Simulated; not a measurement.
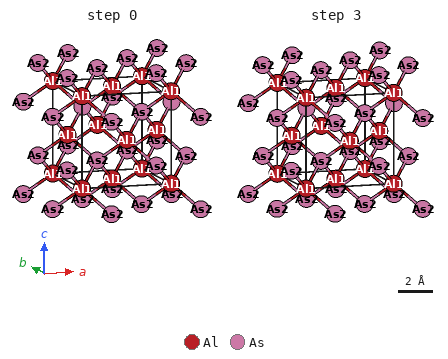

The structure of crystalline AlAs (set up in F-43m) before (left) and after (right) a relaxation, at one scale.

The picture is a ball-and-stick view of the conventional cell (4 times the calculation's cell), seen slightly off an axis. Lengths and directions refer to the drawn axes.

Method: DFT LDA, scalar-relativistic, plane waves, PAW; settings changed.

Input
```yaml
crystal:
  lattice:
    - [0.0, 2.7802648896, 2.7802648896]
    - [2.7802648896, 0.0, 2.7802648896]
    - [2.7802648896, 2.7802648896, 0.0]
  atoms:
    - { symbol: Al, position: [0.0, 0.0, 0.0] }
    - { symbol: As, position: [0.75, 0.75, 0.75] }
basis:
  ecutwfc: 420
kpoints:
  mp_grid: { grid: [8, 8, 8] }
hamiltonian:
  xc: lda
scf:
  occupations: { method: fixed }
  lower_state_search: "off"
output:
  forces: true
  eigenvalues: true
  stress: true
relax:
  adjacent_minimum: "off"
  f_tol: 0.001
  max_steps: 60
  cell: { stress_tol: 0.02, p_target: 8.0 }
```

Launched with:
```bash
dft run input.yaml --threads 1 --pin off --max-ram 3072MiB --backend cpu --events-out ev --progress --plain --runs-dir out
```

Question: Summarise the run.

Answer: The energy rises by 36.0 meV per atom in 2 accepted moves (3 points after the start). With the target pressure of 8 GPa, the enthalpy E + pV changes by −17.4 meV per atom. All forces vanish by symmetry, so only the cell relaxes. Pressure: 3.00 GPa at the start and 7.99 GPa at the end. At 1 point the geometry stayed and the basis and grid were re-selected for the new cell (energy shift of 0.2 meV per atom at most each time). The atoms keep their places relative to the cell (all moves are under 0.005 Å). Cell: a = b = c 5.561 → 5.467 Å (−1.7 %). Volume −5.0 %. Near-neighbour distances that change, for instance: Al1–As2 2.408 → 2.367 Å. The space group stays F-43m (No. 216). The run took 8.6 s on 1 thread of Intel(R) Xeon(R) Platinum 8488C (Sapphire Rapids), with other jobs on the host, peak memory 0.35 GiB.
